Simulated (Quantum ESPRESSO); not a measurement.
**Zn: 7 runs along one coordinate**

System: Zn (P6₃/mmc, 2 atoms in the cell).
Method: Kohn-Sham DFT of a periodic cell, PBE, SSSP 1.3 efficiency PBE, no spin polarisation (Quantum ESPRESSO 7.5).

The 7 runs differ only in the geometry, by an even scaling of the cell at fixed fractional positions. The structure derives from an entry of the Crystallography Open Database.

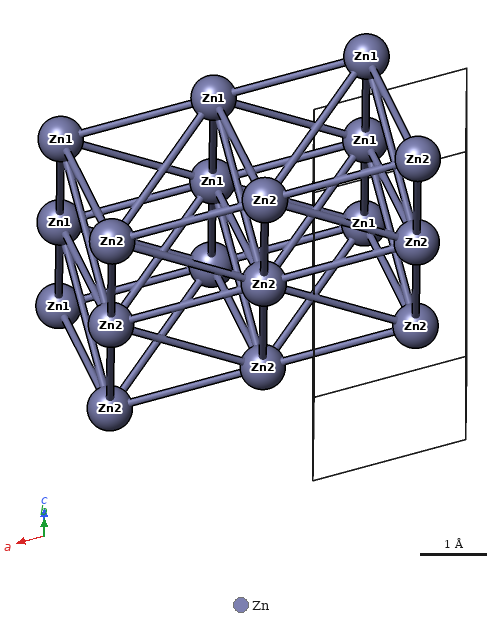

Figure 1. The structure of run 4 (ball-and-stick view of the cell of the calculation, repeated 3 × 3 × 1, seen at an oblique angle; atoms are numbered from 1 in the order of the input).

**Input of run 4**
```
&CONTROL
  calculation = 'scf'
  prefix = 'pwscf'
  outdir = './tmp'
  pseudo_dir = './pseudo'
  tprnfor = .true.
  tstress = .true.
  disk_io = 'nowf'
/
&SYSTEM
  ibrav = 0
  nat = 2
  ntyp = 1
  ecutwfc = 55
  ecutrho = 440
  nbnd = 28
  occupations = 'smearing'
  smearing = 'fd'
  degauss = 0.00367493
/
&ELECTRONS
  conv_thr = 4d-10
  electron_maxstep = 120
  mixing_beta = 0.5
/
ATOMIC_SPECIES
Zn    65.3800 Zn_pbe_v1.uspp.F.UPF
CELL_PARAMETERS angstrom
   2.6700000000    0.0000000000    0.0000000000
  -1.3350000000    2.3122878281    0.0000000000
   0.0000000000    0.0000000000    4.9660000000
ATOMIC_POSITIONS crystal
Zn     0.6666666667    0.3333333333    0.7500000000
Zn     0.3333333333    0.6666666667    0.2500000000
K_POINTS automatic
11 11 6 0 0 0
```

Command:
```bash
OMP_NUM_THREADS=1 pw.x -in pw.in > pw.out
```

Run 6 differs from it as follows:
```diff
-   2.6700000000    0.0000000000    0.0000000000
-  -1.3350000000    2.3122878281    0.0000000000
-   0.0000000000    0.0000000000    4.9660000000
+   2.7051356082    0.0000000000    0.0000000000
+  -1.3525678041    2.3427161574    0.0000000000
+   0.0000000000    0.0000000000    5.0313495994
```

**Results, with one run withheld**

| run | volume per atom (Å³) | free energy per atom, from the lowest run given (meV) | pressure (GPa) |
| --- | --- | --- | --- |
| 1 | 14.410 | 10.79 | 4.42 |
| 2 | 14.716 | 3.83 | 2.48 |
| 3 | 15.023 | 0.36 | 0.76 |
| 4 | 15.330 | 0.00 | −0.75 |
| 5 | 15.636 | 2.39 | −2.10 |
| 6 | 15.943 | ? | ? |
| 7 | 16.249 | 14.07 | −4.31 |

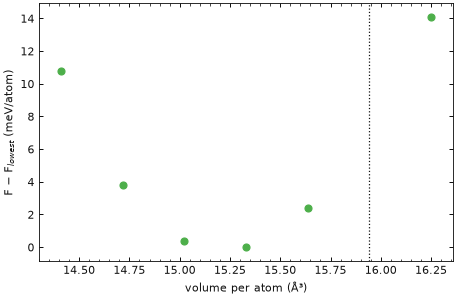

Figure 2. Free energy per atom of the runs given; the dotted line marks run 6.

What should run 6 give?

A cubic polynomial in V^(−2/3) (the Birch–Murnaghan form), fitted to the 6 runs given, misses them by at most 0.01 meV per atom. With x = V^(−2/3) − 0.16291 Å⁻², it reads F = −0.19979 + 17.445 x + 2.9929e+05 x² + 1.1786e+06 x³ (meV per atom). At run 6 it gives 7.18 meV per atom, and the run itself gives 7.16. The slope of the fit gives a pressure −dF/dV of −3.08 GPa there, and the run prints −3.28 GPa. The two needn't agree exactly: the fit is approximate, and the printed stress carries an error of its own. The fit has its minimum at 15.212 Å³ per atom, where V d²F/dV² gives 74.3 GPa. Cell shape and fractional positions are held, so this is the stiffness under even scaling; the relaxed bulk modulus wasn't computed.

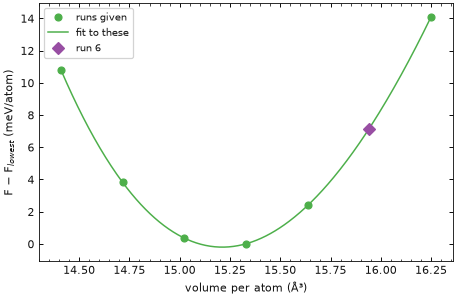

Figure 3. The fit and the withheld run.

**Some lines of the output (run 6)**
```
[...]
     number of k points=    64  Fermi-Dirac smearing, width (Ry)=  0.0037
     total energy              =    -923.08685884 Ry
     total energy              =    -923.10259695 Ry
     total energy              =    -923.10747044 Ry
     total energy              =    -923.10749397 Ry
     total energy              =    -923.10751296 Ry
     total energy              =    -923.10751849 Ry
     total energy              =    -923.10751850 Ry
     total energy              =    -923.10751851 Ry
     the Fermi energy is    12.6021 ev
!    total energy              =    -923.10751851 Ry
     The total energy is F=E-TS. E is the sum of the following terms:
     Computing stress (Cartesian axis) and pressure
          total   stress  (Ry/bohr**3)                   (kbar)     P=      -32.80
```

Cost: 7 timed runs behind this (PBE single point; inputs of 2 atoms) took 37 to 41 s of wall time each (median 38 s), on one thread of Arm Neoverse V1. The hosts were shared with other jobs, which can slow a run.
